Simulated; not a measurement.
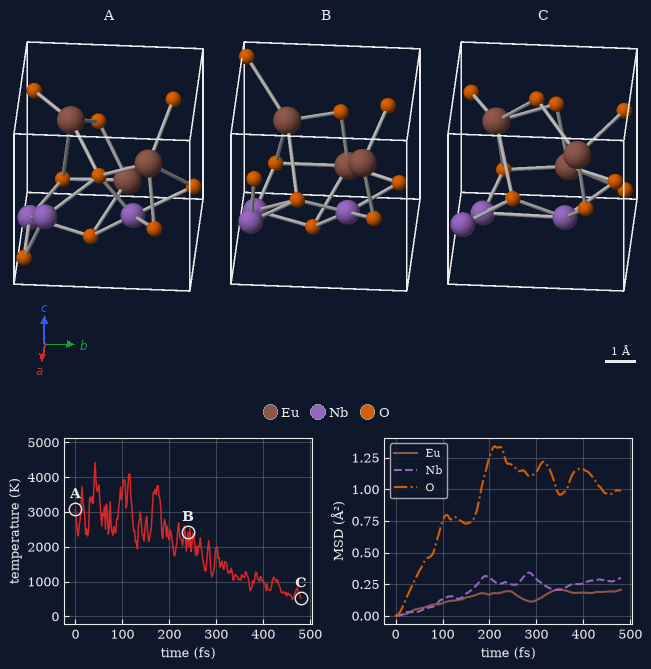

First-principles dynamics of an amorphous cell of composition EuNbO3 (15 atoms in the cell), 480 fs long. Frames (A at 0 fs, B at 240 fs, C at 480 fs) and the history of the run. Style: ball-and-stick. Shown: the simulation cell, from a free direction. Atoms that leave the cell re-enter on the other side. Bonds to atoms that aren't drawn are left out.

Theory: DFT PBE, scalar-relativistic, plane waves, PAW. Run with plane-wave cutoff 420 eV; k-point mesh 1 × 1 × 1; Gaussian smearing 0.1 eV; spin collinear; Langevin thermostat (NVT); set temperature 3300 K at the start, ramped to 300 K; time step 2 fs; friction 0.04 per fs.

Q: What happens in this trajectory?

A: In the second half of the run the atoms are, in the root-mean-square, this far from where they began (common drift taken out): O 1.04 Å, Nb 0.51 Å, Eu 0.42 Å. Against the typical shortest distance between atoms in the first frame, about 2.0 Å these are large excursions, but over 480 fs one can't yet tell strong vibration from the start of diffusion. Over the second half the temperature averages 1226 K (spread ±483 K). The temperature falls (2563 K in the second quarter, 866 K in the last), as the thermostat's set value was ramped down. The potential energy still changes at the end, so equilibrium isn't shown. The potential energy in the second half lies on average 69.2 meV per atom below the first frame. The mean pressure there is 15.8 GPa.

Limits of the set-up: the periodic images lie only 6.0 Å apart, so the values are limited by the cell's size; 4f states are treated without a Hubbard U.

The run took 6.7 min on 8 threads of AMD EPYC 7B13 (Zen 3), on a shared host, peak memory 0.62 GiB.
